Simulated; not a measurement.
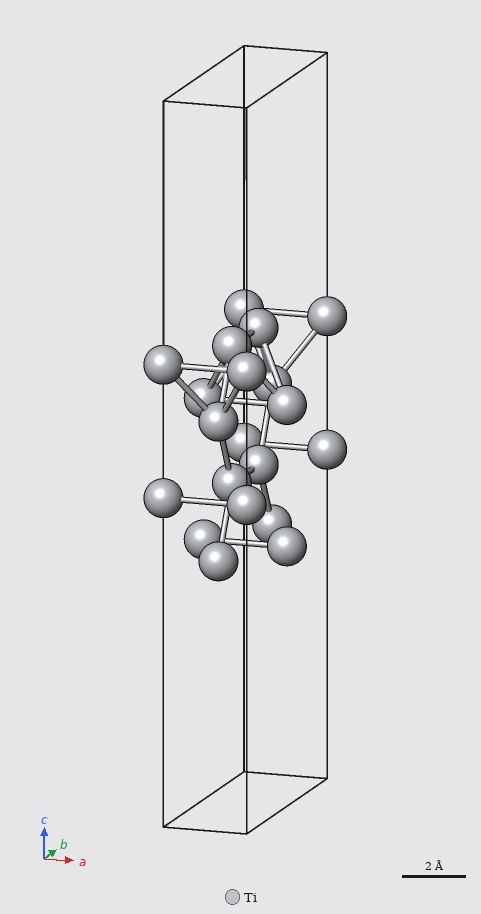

An orthographic ball-and-stick view of the structure, slightly off an axis. The parallelepiped is the simulation cell.

What is this?

The element is titanium. The cell holds twelve atoms. Numbers of contacts at bonding distance: Ti 2 to 7 (mean 5.0). Some metal-metal contacts may not be counted.

Origin of the cell: a structure based on an entry of the Materials Project, from which, or from its relaxed cell, a slab was cut. The atoms were relaxed in a fixed cell with DFT PBEsol, scalar-relativistic, plane waves, PAW, but for six held in place.

Some atoms or directions were held in place while the rest relaxed, and force components of up to 0.6 eV/Å remain.

Timing: a run of the PBEsol relaxation behind this (12 atoms in its input) took 4.9 min of wall time on 2 threads of Intel Xeon at 2.7 GHz, with a peak memory of 1.2 GiB. The host was shared, and the program was a development build.
